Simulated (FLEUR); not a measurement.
Ge

The calculation's input:

```
<?xml version="1.0" encoding="UTF-8" standalone="no"?>
<fleurInput fleurInputVersion="0.39">
   <comment>
      Ge                                                                                                  
   </comment>
   <calculationSetup>
      <cutoffs Kmax="4.41" Gmax="13.7" GmaxXC="13.7" numbands="0"/>
      <scfLoop itmax="60" minDistance="0.00001" maxIterBroyd="15" imix="Anderson" alpha="0.05" precondParam="0.0" spinf="2.0" sdNocoIR="T"/>
      <coreElectrons ctail="T" frcor="F" kcrel="0" coretail_lmax="0"/>
      <xcFunctional name="PBEs" relativisticCorrections="F"/>
      <magnetism jspins="1"/>
      <soc l_soc="F" theta="0.0" phi="0.0" spav="F"/>
      <expertModes spex="0" secvar="F"/>
      <geometryOptimization l_f="T" forcealpha="1.0" forcemix="BFGS" epsdisp="0.0005" epsforce="0.0002"/>
      <ldaU l_linMix="F" mixParam="0.05" spinf="1.0"/>
   </calculationSetup>
   <cell>
      <bzIntegration valenceElectrons="88.0" mode="hist" fermiSmearingEnergy="0.00183747">
         <kPointListSelection listName="default-1"/>
         <!-- k-points included here -->
         <xi:include xmlns:xi="http://www.w3.org/2001/XInclude" href="kpts.xml"> </xi:include>
      </bzIntegration>
      <!-- symmetry operations included here -->
      <xi:include xmlns:xi="http://www.w3.org/2001/XInclude" href="sym.xml"> </xi:include>
      <bulkLattice scale="1.0">
         <bravaisMatrix>
            <row-1>    0.0000000000000000     5.4532582668032044     9.6672057952018591</row-1>
            <row-2>    4.9709189015819257     0.0000000000000000     9.6672057952018591</row-2>
            <row-3>    4.9709189015819257     5.4532582668032044     0.0000000000000000</row-3>
         </bravaisMatrix>
      </bulkLattice>
   </cell>
   <atomSpecies>
      <species name="Germanium (Ge)" element="Ge" atomicNumber="32">
         <mtSphere radius="2.22" gridPoints="757" logIncrement="0.016"/>
         <atomicCutoffs lmax="9" lnonsphr="9"/>
         <electronConfig flipSpins="F">
            <coreConfig>(1s1/2) (2s1/2) (2p1/2) (2p3/2)</coreConfig>
            <valenceConfig>(3s1/2) (3p1/2) (3p3/2) (4s1/2) (3d3/2) (3d5/2) (4p1/2) (4p3/2)</valenceConfig>
            <stateOccupation state="(4p1/2)" spinUp="0.333333" spinDown="0.333333"/>
            <stateOccupation state="(4p3/2)" spinUp="0.666667" spinDown="0.666667"/>
         </electronConfig>
         <energyParameters s="4" p="4" d="3" f="4"/>
         <lo type="SCLO" l="0" n="3" eDeriv="0"/>
         <lo type="SCLO" l="1" n="3" eDeriv="0"/>
         <lo type="SCLO" l="1" n="3" eDeriv="1"/>
         <lo type="HELO" l="2" n="4" eDeriv="0"/>
         <lo type="HELO" l="2" n="4" eDeriv="1"/>
         <lo type="SCLO" l="3" n="4" eDeriv="2"/>
      </species>
   </atomSpecies>
   <atomGroups>
      <atomGroup species="Germanium (Ge)">
         <relPos label="                   1">-.2735100000 .2735100000 -.2735100000</relPos>
         <relPos label="                   2">.2735100000 -.2735100000 .2735100000</relPos>
         <force calculate="T" relaxXYZ="TTT"/>
      </atomGroup>
      <atomGroup species="Germanium (Ge)">
         <relPos label="                   3">.2181330000 .2181330000 -.2181330000</relPos>
         <relPos label="                   4">-.2181330000 -.2181330000 .2181330000</relPos>
         <force calculate="T" relaxXYZ="TTT"/>
      </atomGroup>
   </atomGroups>
   <output dos="F" band="F" slice="F">
      <checks vchk="F" cdinf="F"/>
      <bandDOS minEnergy="-.5*Htr" maxEnergy="0.5*Htr" sigma="0.015" storeEVData="T"/>
      <vacuumDOS vacdos="F" integ="F" star="F" nstars="0" locx1="0.0" locy1="0.0" locx2="0.0" locy2="0.0" nstm="0" tworkf="0.0"/>
      <unfoldingBand unfoldBand="F" supercellX="1" supercellY="1" supercellZ="1"/>
      <plotting iplot="0" polar="F">
         <plot TwoD="T" vec1="  1.0  0.0  0.0" vec2="  0.0  1.0  0.0" vec3="  0.0  0.0  1.0" zero="  0.0  0.0  0.0" file="plot"/>
      </plotting>
      <chargeDensitySlicing numkpt="0" minEigenval="0.0" maxEigenval="0.0" nnne="0" pallst="F"/>
      <specialOutput eonly="F"/>
      <moessbauerParams electricFieldGradient="T" isomerShift="T" coreHyperfine="T" valenceHyperfine="T"/>
      <magneticCircularDichroism mcd="F" energyLo="-10.0" energyUp="0.0"/>
   </output>
  <!-- We include the file relax.xml here to enable relaxations (see documentation) -->
  <xi:include xmlns:xi="http://www.w3.org/2001/XInclude" href="relax.xml"> <xi:fallback/> </xi:include>
</fleurInput>
```

Command:

```sh
inpgen -f crystal.txt -profile fastHighL; fleur_MPI
```

Below, planes, directions and counts refer to the conventional cell (a = 5.26 Å, b = 5.77 Å, c = 10.23 Å, α = 90.00°, β = 90.00°, γ = 90.00°).

Space group Fmmm; a cell that goes back to a database of computed crystals (as listed there, or changed since), not necessarily the ambient phase.

Theory: Kohn-Sham DFT of a periodic cell, PBEsol, all-electron in FLEUR MaX-R8.1 (later development tree).

Question: What can the converged electron density tell about the bonding?

Answer: Ge–Ge (2.61 Å): ρ is about 0.37 e/Å³ halfway.

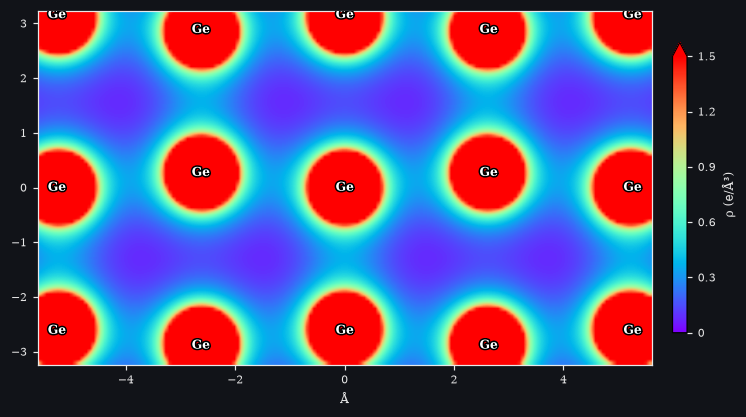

Computed electron density on the (001) plane of the conventional cell. 

The calculation treats all electrons.

Cost: the PBEsol single point behind this (4 atoms in its input) took 9.8 min on one thread of Arm Neoverse V1. The host was shared with other jobs.
